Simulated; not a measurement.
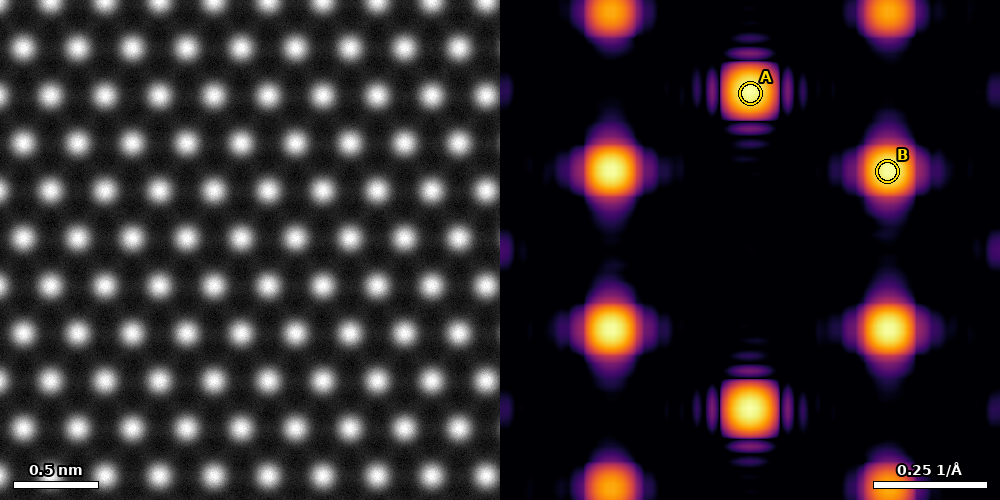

HAADF-like image of a crystal. Simulated incoherent Z contrast: every atom adds Z^1.7 spread by a probe of 1.06 Å full width; channelling and multiple scattering are left out. The probe carries 15 % of its weight in a tail 2.5 times as wide. The display is stretched by a gamma of 0.65; percentages refer to the linear signal. Shot noise was added.

The right panel is the modulus of the image's Fourier transform on a logarithmic scale.

Question: Which lattice spacings do the marked spots stand for, and what angle do A and B enclose?

Answer: A: 2.9 Å, B: 2.8 Å; A and B enclose about 60°.

The crystal is BaTiO₃ (Amm2, No. 38) along [110]; the spots are (002) and (-1 1 1). Structure used: the end point of a relaxation with the program, DFT, PAW plane waves, r2scan+U.

Cost: the run behind this (10 atoms in its input) needed 3.5 min of wall time on 2 threads of Arm Neoverse V1, with a peak memory of 0.85 GiB. The host was shared, and the program was a development build.
